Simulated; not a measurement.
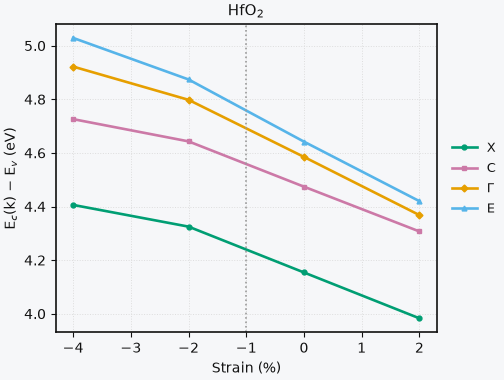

Lowest conduction level at each named k point, counted from the valence-band top at Γ. One run is left out (dotted line).

System: monoclinic HfO₂, space group P2_1/c, 12 atoms in the cell; unstrained, a = 5.12 Å, b = 5.19 Å, c = 5.28 Å, α = 90.00°, β = 99.35°, γ = 90.00°. The cell is strained along x and y by the value listed, with the other lengths fixed. The atoms keep their fractional positions. PBE, built-in PAW, no spin polarisation, no spin-orbit coupling, 4×4×4 k mesh, 420 eV cutoff.

| strain | X (eV) | C (eV) | Γ (eV) | E (eV) | gap on the mesh (eV) |
| --- | --- | --- | --- | --- | --- |
| −4 % | 4.41 | 4.73 | 4.92 | 5.03 | 4.41 |
| −2 % | 4.33 | 4.64 | 4.80 | 4.87 | 4.32 |
| 0 % | 4.15 | 4.47 | 4.59 | 4.64 | 4.15 |
| +2 % | 3.98 | 4.31 | 4.37 | 4.42 | 3.98 |

> What does the missing run, at −1 %, give?

Fits through the other points give 4.25 eV at X, 4.56 eV at C, 4.70 eV at Γ and 4.76 eV at E (parabolas). The run itself gives 4.24, 4.56, 4.69 and 4.76 eV, within 0.01 eV of the estimates.

Spin-orbit coupling is left out, which matters for Hf. LDA, GGA and most meta-GGA functionals understate gaps. −4 %: forces of over 1 eV/Å show positions far from the minimum, so gaps and moduli don't describe the material at rest.

Time and hardware: 5 timed runs behind this (PBE single point; inputs of 12 atoms) took 5.6 to 9.3 s of wall time each (median 7.2 s), on 4 threads of Arm Neoverse V1 or Arm Neoverse V2. Launch command: `dft run input.yaml --threads 4 --pin off --max-ram 11264MiB --backend cpu --events-out ev --progress --plain --runs-dir out`. The hosts were shared, and the program was a development build.
